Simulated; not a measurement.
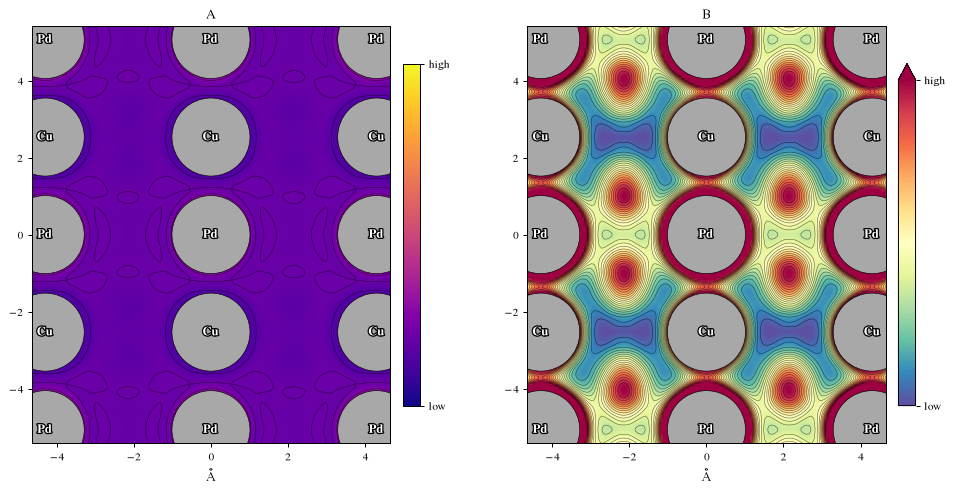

CuPd: 2 fields on the (101) plane of the conventional cell, with unlabelled colour scales. Grey discs cover the atomic cores.

Space group Cmmm; a cell that goes back to a database of computed crystals (as listed there, or changed since), not necessarily the ambient phase; computed pressure about 8 GPa in this cell.

All numbers below come from Kohn-Sham DFT of a periodic cell, PBE0, built-in PAW.

```
Pd Cu
1.0
     2.97270    0.00000    0.00000
     0.00000    4.30424    0.00000
     0.00000    0.00000    4.10251
Pd Cu
2 2
Cartesian
  0.0000 2.1521 2.0513
  1.4864 0.0000 2.0513
  0.0000 0.0000 0.0000
  1.4864 2.1521 0.0000
```

Which field does each panel show? The fields are: electron localisation function and valence pseudo-density.

Answer. Panel A: electron localisation function. Panel B: valence pseudo-density. From the grid: Cu–Pd (2.53 Å): ρ at the midpoint is about 0.34 e/Å³; the ELF is about 0.20 at the midpoint: no localised pair shows between them.

The PBE0 single point behind this (2 atoms in its input) took 47 s on one NVIDIA H100 GPU, with 2 threads of AMD EPYC 7R13 (Zen 3). The host was shared, so the time is rough. The program was a development build.
